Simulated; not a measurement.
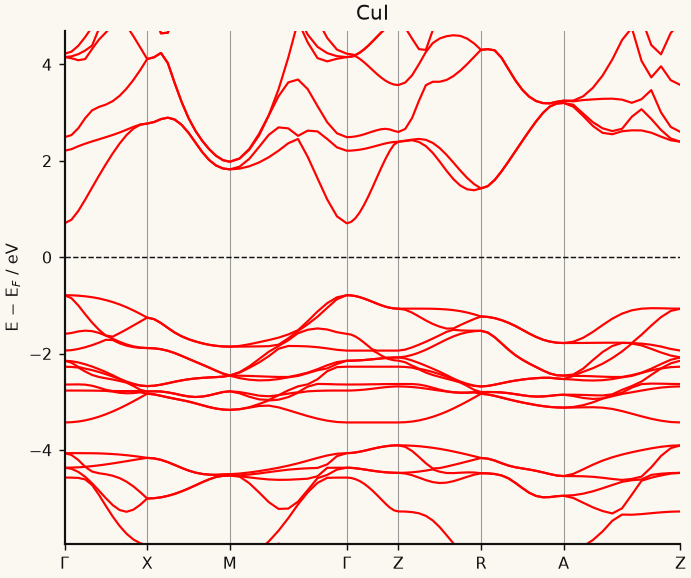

Band structure of CuI, space group P4/nmm, 4 atoms in the cell (a = 4.090 Å, c = 6.551 Å (tetragonal axes)). Method: PBEsol, all-electron LAPW, no spin polarisation, no spin-orbit coupling, 7×7×4 k mesh. Energies are counted from the Fermi level. The path runs straight from each named point to the next.

A semiconductor. The gap along this path is 1.49 eV and direct: both edges lie at Γ. Two bands meet at the valence-band top at Γ: it is doubly degenerate (spin aside). The top valence band spans 1.1 eV and the lowest conduction band 2.5 eV. The direct gaps are 3.46 eV at Z, 4.03 eV at X and 4.98 eV at A.

Spin-orbit coupling is left out, which matters for I. LDA, GGA and most meta-GGA functionals understate gaps. The usual form of CuI is zincblende.

Time and hardware: the PBEsol band structure behind this (4 atoms in its input) took 45 s of wall time on 2 threads of AMD EPYC 7R43 (Zen 3), with a peak memory of 0.53 GiB. The host was shared, and the program was a development build.
